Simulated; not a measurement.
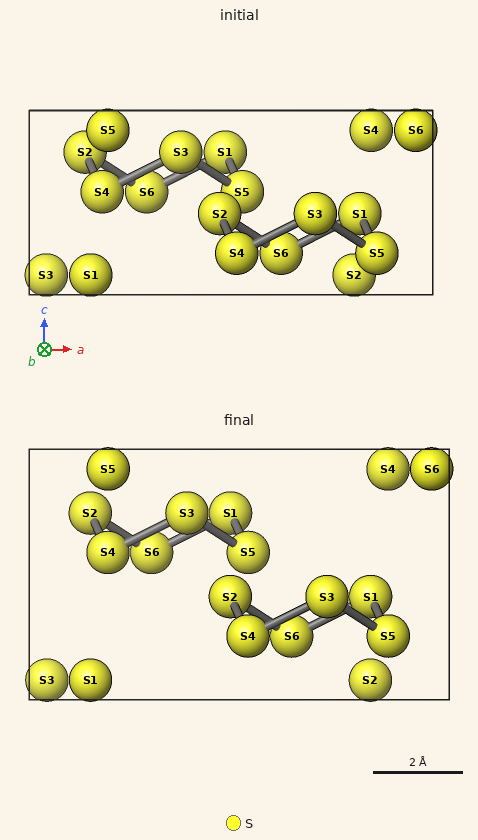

The structure of solid S (set up in R-3) before (top) and after (bottom) a relaxation, at one scale.

A ball-and-stick model of the conventional cell (3 times the calculation's cell), seen along the b axis. Lengths and directions refer to the drawn axes.

Case: relaxed again at another level of theory.

The calculation used DFT PBE, scalar-relativistic, plane waves, PAW. Set-up: plane-wave cutoff 420 eV; k-point mesh 6 × 6 × 6; occupations gaussian; smearing width 0.02 eV; no spin polarisation; cell and atoms relaxed; force threshold 0.02 eV/Å; at most 50 steps.

Describe what moved and what it gained.

The largest moves relative to the cell, 0.18 Å, are those of S1, S2, S3, S4, S5 and S6. S3 goes roughly along [0 1 −3]. The volume changes by +47.3 %, with a = b 10.569 → 11.002 Å (+4.1 %), c 4.181 → 5.684 Å (+36.0 %). The space group stays R-3 (No. 148). After 17 accepted moves (21 points after the start) the energy has fallen by 40.6 meV per atom. Largest force component: 0.02 eV/Å at the start, 0.00055 eV/Å at the end. Pressure: 2.07 GPa at the start and 0.00 GPa at the end. The line search rejected the trial step at point 3 of the run, counted from 0. At 3 points the geometry stayed and the basis and grid were re-selected for the new cell (energy shift of 2.8 meV per atom at most each time). The run took 94 s on 2 threads of Arm Neoverse V1 (shared host), peak memory 0.51 GiB.
